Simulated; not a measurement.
# CoTe2 (P-3m1): convergence with wavefunction cutoff

Aim: find how far wavefunction cutoff must go before the results for CoTe2 settle, at PBE. This setting moves, with any that are tied to it; all else stays.

All numbers are computed with an electronic-structure code; they aren't measurements. Logs are shortened: lines on timing, memory, paths and dates and some standing lists are left out, and cuts for length are marked.

## 1. Starting point

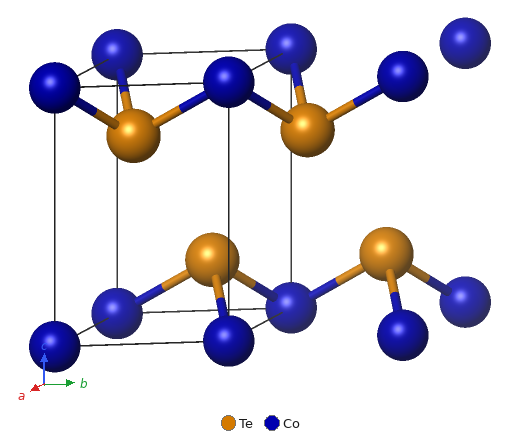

The structure, seen slightly off an axis (tellurium orange, cobalt blue).

Measurements of this composition are mostly on another form, of space group No. 58.

## 2. With wavefunction cutoff 400 eV

input.yaml

```yaml
crystal:
  lattice:
    - [3.7573615681, 0.0, 0.0]
    - [-1.878680784, 3.2539705691, 0.0]
    - [0.0, 0.0, 5.627757179]
  atoms:
    - { symbol: Te, position: [0.3333333333, 0.6666666667, 0.23537957] }
    - { symbol: Te, position: [0.6666666667, 0.3333333333, 0.76462043] }
    - { symbol: Co, position: [0.0, 0.0, 0.0], spin: 2.0 }
hamiltonian:
  xc: pbe
  pseudopotentials: { kind: nc, accuracy: stringent }
magnetization:
  spin_polarized: true
kpoints:
  mp_grid: { grid: [7, 7, 4] }
scf:
  occupations: { method: methfessel_paxton, width: 0.1 }
output:
  forces: true
  stress: true
  eigenvalues: true
basis:
  ecutwfc: "400 eV"
```

Potentials or basis: PseudoDojo stringent (PBE files).

On the command line:

```sh
dft run input.yaml --threads 2 --pin off --max-ram 5632MiB --backend cpu --events-out ev --progress --plain --runs-dir out
```

Wall time 8.8 s (2 threads of Arm Neoverse V1, shared host); peak memory 0.34 GiB.

What came out:

| Property | Result |
| --- | --- |
| Free energy | -18882.2356 eV |
| Pressure | -34.4 GPa |
| Largest force | 4.277 eV/Å |
| Band gap on the k mesh | none (metal or under the smearing width) |
| Net moment | 0.00 μB per cell |
| Absolute moment | 0.00 μB per cell |

## 3. With wavefunction cutoff 500 eV

Changes to input.yaml since step 2:

```diff
@@ -23,2 +23,2 @@
 basis:
-  ecutwfc: "400 eV"
+  ecutwfc: "500 eV"
```

Potentials or basis: PseudoDojo stringent (PBE files).

On the command line:

```sh
dft run input.yaml --threads 2 --pin off --max-ram 5632MiB --backend cpu --events-out ev --progress --plain --runs-dir out
```

Wall time 11 s (2 threads of Arm Neoverse V1, shared host); peak memory 0.39 GiB.

Results:

```yaml
Free_energy: -19169.8754 eV
Pressure: 7.1 GPa
Largest_force: 0.238 eV/Å
Band_gap_on_the_k_mesh: none (metal or under the smearing width)
Net_moment: 0.00 μB per cell
Absolute_moment: 0.00 μB per cell
```

## 4. With wavefunction cutoff 600 eV

Changes to input.yaml since step 3:

```diff
@@ -23,2 +23,2 @@
 basis:
-  ecutwfc: "500 eV"
+  ecutwfc: "600 eV"
```

On the command line:

```sh
dft run input.yaml --threads 2 --pin off --max-ram 5632MiB --backend cpu --events-out ev --progress --plain --runs-dir out
```

It took 15 s on 2 threads of Arm Neoverse V1, shared host; peak memory 0.42 GiB.

Results:

```
Free energy            : -19320.0815 eV
Pressure               : -10.8 GPa
Largest force          : 1.233 eV/Å
Band gap on the k mesh : none (metal or under the smearing width)
Net moment             : 0.00 μB per cell
Absolute moment        : 0.00 μB per cell
```

## 5. With wavefunction cutoff 700 eV

Changes to input.yaml since step 4:

```diff
@@ -23,2 +23,2 @@
 basis:
-  ecutwfc: "600 eV"
+  ecutwfc: "700 eV"
```

On the command line:

```sh
dft run input.yaml --threads 2 --pin off --max-ram 5632MiB --backend cpu --events-out ev --progress --plain --runs-dir out
```

Run time: 16 s. Hardware: 2 threads of Arm Neoverse V1, shared host; peak memory 0.48 GiB.

What came out:

```yaml
Free_energy: -19396.1764 eV
Pressure: -1.7 GPa
Largest_force: 0.198 eV/Å
Band_gap_on_the_k_mesh: none (metal or under the smearing width)
Net_moment: 0.00 μB per cell
Absolute_moment: 0.00 μB per cell
```

## 6. With wavefunction cutoff 850 eV

Changes to input.yaml since step 5:

```diff
@@ -23,2 +23,2 @@
 basis:
-  ecutwfc: "700 eV"
+  ecutwfc: "850 eV"
```

Potentials or basis: PseudoDojo stringent (PBE files).

On the command line:

```sh
dft run input.yaml --threads 2 --pin off --max-ram 5632MiB --backend cpu --events-out ev --progress --plain --runs-dir out
```

Wall time 18 s (2 threads of Arm Neoverse V1, shared host); peak memory 0.55 GiB.

The run converged. Its results:

```yaml
Free_energy: -19442.0873 eV
Pressure: 0.4 GPa
Largest_force: 0.046 eV/Å
Band_gap_on_the_k_mesh: none (metal or under the smearing width)
Net_moment: 0.00 μB per cell
Absolute_moment: 0.00 μB per cell
```

## 7. With wavefunction cutoff 1000 eV

Changes to input.yaml since step 6:

```diff
@@ -23,2 +23,2 @@
 basis:
-  ecutwfc: "850 eV"
+  ecutwfc: "1000 eV"
```

On the command line:

```sh
dft run input.yaml --threads 2 --pin off --max-ram 5632MiB --backend cpu --events-out ev --progress --plain --runs-dir out
```

It took 20 s on 2 threads of Arm Neoverse V1, shared host; peak memory 0.63 GiB.

Results (log left out):

| Quantity | Value |
| --- | --- |
| Free energy | -19454.3860 eV |
| Pressure | 1.0 GPa |
| Largest force | 0.048 eV/Å |
| Band gap on the k mesh | none (metal or under the smearing width) |
| Net moment | 0.00 μB per cell |
| Absolute moment | 0.00 μB per cell |

## 8. With wavefunction cutoff 1200 eV

Changes to input.yaml since step 7:

```diff
@@ -23,2 +23,2 @@
 basis:
-  ecutwfc: "1000 eV"
+  ecutwfc: "1200 eV"
```

On the command line:

```sh
dft run input.yaml --threads 2 --pin off --max-ram 5632MiB --backend cpu --events-out ev --progress --plain --runs-dir out
```

Run time: 30 s. Hardware: 2 threads of Arm Neoverse V1, shared host; peak memory 0.77 GiB.

It converged, with:

| Property | Result |
| --- | --- |
| Free energy | -19457.0208 eV |
| Pressure | 1.2 GPa |
| Largest force | 0.079 eV/Å |
| Band gap on the k mesh | none (metal or under the smearing width) |
| Net moment | 0.00 μB per cell |
| Absolute moment | 0.00 μB per cell |

## 9. With wavefunction cutoff 1400 eV

Changes to input.yaml since step 8:

```diff
@@ -23,2 +23,2 @@
 basis:
-  ecutwfc: "1200 eV"
+  ecutwfc: "1400 eV"
```

Potentials or basis: PseudoDojo stringent (PBE files).

On the command line:

```sh
dft run input.yaml --threads 2 --pin off --max-ram 5632MiB --backend cpu --events-out ev --progress --plain --runs-dir out
```

It took 40 s on 2 threads of Arm Neoverse V1, shared host; peak memory 0.89 GiB.

It converged, with:

```
Free energy            : -19457.1547 eV
Pressure               : 1.2 GPa
Largest force          : 0.082 eV/Å
Band gap on the k mesh : none (metal or under the smearing width)
Net moment             : 0.00 μB per cell
Absolute moment        : 0.00 μB per cell
```

## 10. With wavefunction cutoff 1700 eV

Changes to input.yaml since step 9:

```diff
@@ -23,2 +23,2 @@
 basis:
-  ecutwfc: "1400 eV"
+  ecutwfc: "1700 eV"
```

Potentials or basis: PseudoDojo stringent (PBE files).

On the command line:

```sh
dft run input.yaml --threads 2 --pin off --max-ram 5632MiB --backend cpu --events-out ev --progress --plain --runs-dir out
```

The log of the run:

```text
Warning: RAYON_NUM_THREADS=2 ignored (pool sized by the plan → 2); use --threads N
Engine: dft, aarch64-unknown-linux-gnu
Pseudopotentials: kind: nc
Pseudopotential: Te, nc, valence charge 24, recommended cutoff 1450 eV (normal), Te.nc.paw (PseudoDojo's, or run here from an input of PseudoDojo's; its table is named by hamiltonian.pseudopotentials.accuracy)
Pseudopotential: Co, nc, valence charge 17, recommended cutoff 1414.992085 eV (normal), Co.nc.paw (PseudoDojo's, or run here from an input of PseudoDojo's; its table is named by hamiltonian.pseudopotentials.accuracy)
Functional definition: PBE
  parameter kappa = 0.804
  parameter beta = 0.06672455060314922
  exchange = pbe_x(kappa = kappa, mu = beta*pi^2/3)
  correlation = pbe_c(beta = beta)
Crystal: 3 atoms, lattice volume = 68.807 Å³
Basis set: ecut = 1700 eV, 10981 PW (Γ), exchange–correlation on 108×108×160 points (8 copies of the dense FFT grid, shifted against one another)
Bands: 41, of which v1, the nominal top of the filled ones, is band 33 counted from 1 (32 counted from 0)
Symmetry: 12 space group operations
Space group: P-3m1 (ITA 164), of the structure as read, at distance tolerance 4.1e-5 Å
Magnetic group: BNS 164.85 (UNI 1315), of the structure as read, at distance tolerance 4.1e-5 Å
k-points: 28 of 196
Non-local potential: Te, projectors of the file, l = 0: 2, l = 1: 2, l = 2: 2, l = 3: 2
Non-local potential: Co, projectors of the file, l = 0: 2, l = 1: 2, l = 2: 2
Initial density: superposition of atomic densities (chi_scale 0.1, normalization cell)
Starting moments: Σ|m| = 2 μB on 1 of 3 sites
Initial wavefunctions: pseudopotential atomic-orbital guess
Functional: x = pbe(κ = 0.804, μ = 0.2195149727645171), c = pbe(β = 0.06672455060314922)
SCF iter   1: F=—  HF=-19459.754087 eV  |F-HF|=—  |Δ(HF+E_count)|=         —  Δρ=1.59e-1 (↑3.56e-2 ↓1.59e-1)  dr2=2.74e1  dr2_m=3.94e0  M=0.157 μB ∫|m|=0.506 μB  β_m=0.30  ethr=3.10e-3  ⟨swp⟩=7.8  Hψ=10001  notcnv=0  defer=46
preconditioner: auto → Kerker (q_TF=auto, 2.703 Å⁻¹)  [metal: Δε(μ)=0.048 eV  Ē_g=10.782 eV  σ=0.100 eV  W_gap=0.38  n_scr=22 (ndim 8)  ℏωp=20.5 eV  f_vac=0.029  D(μ)=0.83/eV (n_scr^D=2)]
spin=Collinear: Kerker preconditioning applied to the charge; magnetization (m = ρ↑ − ρ↓) channel mixes plain (no charge-response kernel on spin).
SCF iter   2: F=—  HF=-19457.621807 eV  |F-HF|=—  |Δ(HF+E_count)|=    2.13e0  S|Δr|=    0.00e0  Δρ=8.96e-2 (↑8.96e-2 ↓3.60e-2)  dr2=2.90e0  dr2_m=1.22e0  M=0.434 μB ∫|m|=0.803 μB  β_m=0.30  ethr=3.10e-3  ⟨swp⟩=3.4  Hψ=4799  notcnv=0  defer=155
preconditioner: auto → Resta (q_TF=auto, 2.703 Å⁻¹)  ε∞=5.2  [insulator: Δε(μ)=0.072 eV  Ē_g=10.023 eV  σ=0.100 eV  W_gap=0.56  n_scr=22 (ndim 8)  ℏωp=20.5 eV  f_vac=0.026  D(μ)=1.71/eV (n_scr^D=8)  ε∞_Penn≈5.2]
spin=Collinear: Resta preconditioning applied to the charge; magnetization (m = ρ↑ − ρ↓) channel mixes plain (no charge-response kernel on spin).
[... 15 lines left out ...]
SCF iter  16: F=—  HF=-19457.157838 eV  |F-HF|=—  |Δ(HF+E_count)|=   2.62e-8  S|Δr|=    0.00e0  Δρ=3.49e-6 (↑3.49e-6 ↓2.71e-6)  dr2=6.68e-9  dr2_m=1.78e-9  M=0.000 μB ∫|m|=0.000 μB  β_m=0.89  ethr=1.54e-10  ⟨swp⟩=15.8  Hψ=13133  notcnv=0
SCF iter  17: F=—  HF=-19457.157838 eV  |F-HF|=—  |Δ(HF+E_count)|=  2.69e-10  S|Δr|=    0.00e0  Δρ=1.38e-6 (↑1.29e-6 ↓1.38e-6)  dr2=3.08e-9  dr2_m=8.00e-11  M=-0.000 μB ∫|m|=0.000 μB  β_m=0.82  ethr=1.03e-11  ⟨swp⟩=3.4  Hψ=6084  notcnv=0
SCF iter  18: F=-19457.157838 eV  HF=-19457.157838 eV  |F-HF|=1.09e-10  |Δ(HF+E_count)|=  5.82e-11  S|Δr|=    0.00e0  Δρ=3.98e-7 (↑3.22e-7 ↓3.98e-7)  dr2=1.34e-10  dr2_m=5.57e-11  M=-0.000 μB ∫|m|=0.000 μB  ethr=4.73e-12  ⟨swp⟩=2.9  Hψ=4189  notcnv=0
WARN: the starting moments were not kept: the SCF closed with an absolute magnetisation of 1.3e-5 μB, where they sum to 2 μB in size (1 site). That is at most 0.1 of that sum. Measured as dr2_m measures the in/out step, that magnetisation stands 2.1e-10 eV from none, at or under the dr2_threshold of 1.0e-7 eV: it is no larger than a step whose dr2_m would equal this threshold. The system may hold no moment; this SCF shows only that its start led to no more than that. To try another start: raise the starting moments (crystal.atoms[].spin, magnetization.per_species, magnetization.initial_magnetization, or on a non-collinear deck that types none of these the spinor_matrix: blocks that start its atoms; where the total moment is fixed, keep their sum and leave initial_magnetization as it is; typed ones take the place of any that the run laid by itself, positive ones on a crystal's lanthanoids without a Hubbard term where scf.initial_density.shell_occupations: [] is typed) or, if the notice of its spin-set hold's release reads "site moments contracting" or "site moments show no strong build", lengthen the hold (scf.mixing.spin_hold: { on: { confirm: 4 } }). Each may lead to a state that holds a moment. A second SCF, from the converged charge density, with the starting moments and any scf.initial_density.shell_occupations laid on it anew, would have followed, and was not run: the deck does not ask for one (magnetization.retry_lost_moments is false, the default). To let it run, set magnetization.retry_lost_moments: true and run the deck again, where that key's refused combinations let it; where memory then withholds it, that run's warning says so.
SCF 1 converged in 18 iterations: F = -19457.157838 eV  dr2 = 1.34e-10
this state was not tested for a lower state beside it, because cold or Methfessel-Paxton smearing, or corrected tetrahedra, fill the levels in a way that the test cannot read (fill_not_monotonic; see scf.lower_state_search)
SCF converged after 18 iterations
Magnetization: -0.0000 μB (32.5000 up, 32.5000 down)
Absolute magnetization: 0.0000 μB (∫|ρ↑−ρ↓|)
Spin contamination: 0.0000 ħ² per cell (⟨S²⟩ above its minimum at these occupations)
Per-site moments (μB) at R_I (Å): [(7.747432933544114e-8, 1.0484840920999643), (7.747432921485974e-8, 1.048484092099964), (-1.1122188006635909e-5, 1.048484092099964)]
Free energy (F): -19457.157838 eV
Harris-Foulkes:  -19457.157838 eV  (|F-HF|=1.09e-10)
Internal energy: -19457.156626 eV  (E = F + TS)
E sigma→0 (E₀):  -19457.157535 eV
Entropy (-TS):   -0.001213 eV (-0.404 meV/atom)
Fermi energy:    13.504096 eV
Step filling:    the computed levels leave a gap of 0.0000 eV = 0.0 smearing widths at the electron count; against every level under it full and every level over it empty, smearing changes F+E_penalty+E_count by -0.734 meV and its σ→0 estimate by -0.431 meV
--- Per-component energies (eV) ---
  E_band       = -2441.702858
  E_kinetic    = 7062.748058
  E_local      = -19391.433558  (includes V_loc(G=0)·N_el)
  E_nonlocal   = -1325.755328
  E_hartree    = 6691.462908
  E_xc         = -2737.890379
  E_vxc        = -2170.188565  (∫ρ·V_xc dr)
  E_ewald      = -9756.288328
  E_smearing   = -0.001213  (= −TS)
  E_closure    = -0.000000  (closes the sum)
  Σ components = -19457.157838   (vs F -19457.157838, Δ=0.00e0)
--- Forces (eV/Å), atoms counted from 1 ---
  atom   1  Te    -0.00000000    -0.00000000     0.08155578
  atom   2  Te    -0.00000000     0.00000000    -0.08155578
  atom   3  Co    -0.00000000     0.00000000    -0.00000000
  max |Σ_I F_I| component: 1.85e-17 eV/Å
--- Stress (GPa, compression-positive) ---
        1.229489       0.000000       0.000000
        0.000000       1.229489       0.000000
        0.000000       0.000000       1.099232
  P = ⅓ Tr σ = 1.1861 GPa (11.861 kbar)
--- Band table (eV; the first three rows and the last of 56) ---
  k-point 0 ↑: bands = ["-146.2386", "-146.2386", "-96.2685", "-96.2682", "-96.2632", "-96.2632", "-96.2631", "-96.2631", "-81.0197", "-44.3361", "-44.3197", "-44.3197", "-23.5435", "-23.5435", "-23.5363", "-23.5363", "-23.5329", "-23.5324", "-23.5313", "-23.5313", "-23.5191", "-23.5191", "-0.0483", "2.8364", "7.7021", "10.4582", "10.4582", "12.2411", "12.2411", "12.7289", "14.3158", "14.3158", "15.5567", "15.6442", "15.6442", "18.0330", "20.1790", "20.4979", "20.4979", "23.2079", "23.8573"]
  k-point 1 ↑: bands = ["-146.2386", "-146.2386", "-96.2685", "-96.2682", "-96.2632", "-96.2632", "-96.2631", "-96.2631", "-81.0197", "-44.3362", "-44.3197", "-44.3197", "-23.5424", "-23.5424", "-23.5369", "-23.5369", "-23.5332", "-23.5320", "-23.5319", "-23.5319", "-23.5191", "-23.5191", "0.1456", "2.2907", "8.7017", "10.4889", "10.4889", "12.2368", "12.2368", "12.6060", "14.1379", "14.1379", "14.3724", "15.8809", "15.8809", "18.2140", "20.1558", "20.1558", "20.5300", "22.6421", "22.7146"]
  k-point 2 ↑: bands = ["-146.2386", "-146.2386", "-96.2684", "-96.2683", "-96.2632", "-96.2632", "-96.2631", "-96.2631", "-81.0197", "-44.3362", "-44.3197", "-44.3197", "-23.5403", "-23.5403", "-23.5386", "-23.5386", "-23.5335", "-23.5322", "-23.5322", "-23.5318", "-23.5191", "-23.5191", "0.4402", "1.7146", "10.2106", "10.5206", "10.5206", "11.8292", "12.2331", "12.2331", "13.4144", "13.9884", "13.9884", "16.1001", "16.1001", "18.5596", "19.8599", "19.8599", "20.3271", "22.1952", "22.1952"]
  k-point 27 ↓: bands = ["-146.2386", "-146.2386", "-96.2684", "-96.2683", "-96.2632", "-96.2632", "-96.2632", "-96.2631", "-81.0197", "-44.3360", "-44.3211", "-44.3207", "-23.5439", "-23.5417", "-23.5409", "-23.5341", "-23.5300", "-23.5298", "-23.5255", "-23.5207", "-23.5188", "-23.5175", "2.4567", "2.6960", "8.2745", "8.3581", "9.1702", "10.2505", "11.5204", "11.6603", "12.4466", "12.7334", "12.8552", "15.4432", "15.7931", "19.7855", "20.1684", "21.1759", "21.1931", "22.5304", "22.8261"]
```

Run time: 53 s. Hardware: 2 threads of Arm Neoverse V1, shared host; peak memory 1.1 GiB.

What came out:

```
Free energy            : -19457.1578 eV
Pressure               : 1.2 GPa
Largest force          : 0.082 eV/Å
Band gap on the k mesh : none (metal or under the smearing width)
Net moment             : 0.00 μB per cell
Absolute moment        : 0.00 μB per cell
```

## 11. The series at a glance

```csv
wavefunction cutoff,"energy less the tightest run, at zero smearing (meV/atom)",pressure (GPa),largest force (eV/Å),SCF cycles,CPU time (s),peak memory (GiB)
400 eV,191640.84,-34.40,4.277,19,16,0.34
500 eV,95760.88,7.13,0.238,17,20,0.39
600 eV,45692.19,-10.82,1.233,19,29,0.42
700 eV,20327.20,-1.72,0.198,18,30,0.48
850 eV,5023.51,0.42,0.046,20,34,0.55
1000 eV,923.95,1.02,0.048,17,39,0.63
1200 eV,45.69,1.15,0.079,18,59,0.77
1400 eV,1.05,1.19,0.082,18,79,0.89
1700 eV,0.00,1.19,0.082,18,100,1.1
```

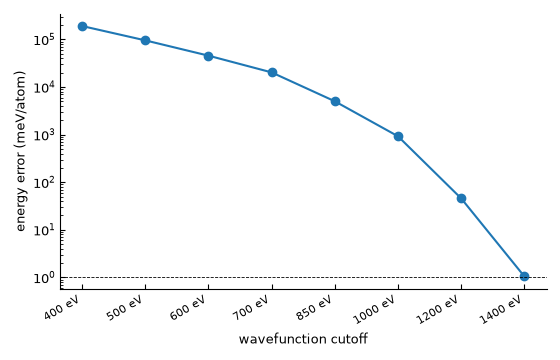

Size of the energy error against the tightest run, which is left out; errors under 0.01 meV/atom are drawn at 0.01, and the dashed line marks 1 meV/atom.

Against the tightest run, the pressure stays within 0.1 GPa from 1200 eV on; the largest force stays within 0.005 eV/Å from 1200 eV on. Not settled before the last step: the energy (to 1 meV/atom). The tightest run that finished is the yardstick and may itself not be fully converged.

Caveats: the starting moments collapsed, and a magnetic state may lie lower; this functional lacks dispersion, which binds the layers, so pressure and spacing across them come out too large; the starting moments weren't kept.
